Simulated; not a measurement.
Given this structure:

```cif
data_structure
_symmetry_space_group_name_H-M 'I m m m'
_symmetry_Int_Tables_number 71
_cell_length_a 3.4850
_cell_length_b 3.9120
_cell_length_c 12.6880
_cell_angle_alpha 90.000
_cell_angle_beta 90.000
_cell_angle_gamma 90.000
_cell_volume 172.98
loop_
_atom_site_label
_atom_site_type_symbol
_atom_site_symmetry_multiplicity
_atom_site_Wyckoff_symbol
_atom_site_fract_x
_atom_site_fract_y
_atom_site_fract_z
_atom_site_occupancy
Sr1 Sr 4 j 0.50000 0.00000 0.14760 1
Cu1 Cu 2 d 0.00000 0.50000 0.00000 1
O1 O 4 j 0.50000 0.00000 0.34600 1
O2 O 2 a 0.00000 0.00000 0.00000 1
```

Give a crystallographic description of this input.

The solid is Sr2CuO3. It belongs to space group Immm (No. 71) and has a body-centred orthorhombic lattice. The cell holds 12 atoms (4 Sr, 2 Cu, 6 O), Z = 2. About every Sr there are seven O at 2.52 to 2.62 Å. The coordination shell of Cu holds four O in a square planar arrangement at 1.95 Å. O takes two kinds of site: 4j with five Sr and one Cu in a distorted octahedral arrangement (2.52 to 2.62 Å to Sr, 1.95 Å to Cu); 2a with four Sr and two Cu in a distorted octahedral arrangement (2.56 Å to Sr, 1.96 Å to Cu). With all bonds counted the structure is a three-dimensional framework. Leaving out the bonds to Sr, what remains is CuO3 chains along [010].

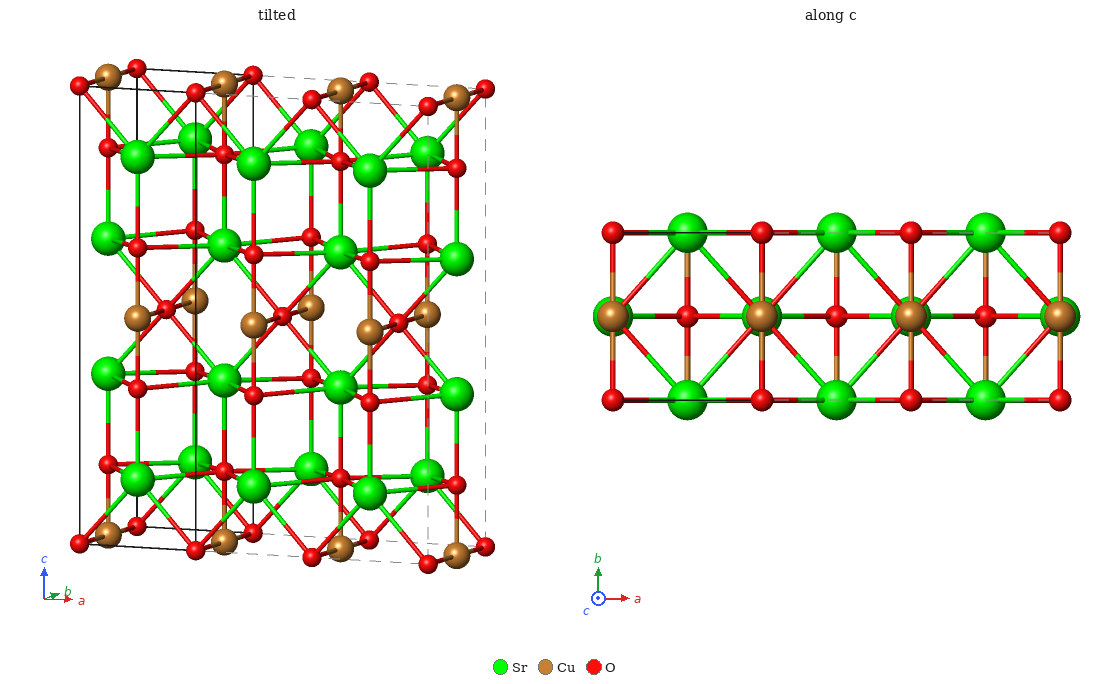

This ball-and-stick model is shown slightly off an axis and along the c axis. A block of 3×1×1 cells is shown, with one conventional unit cell in solid outline. Colours: strontium green, copper orange, oxygen red.

The initial geometry was a structure as deposited in the Crystallography Open Database. Earlier steps of the study may have refined or changed the cell and positions. It went into a calculation with the program.

The PBE+U single point behind this (6 atoms in its input) took 68 s on one thread (processor not recorded). Command: `dft run input.yaml --threads 1 --pin off --max-ram 2560MiB --backend cpu --events-out ev --progress --plain --runs-dir out`. The program was a development build.
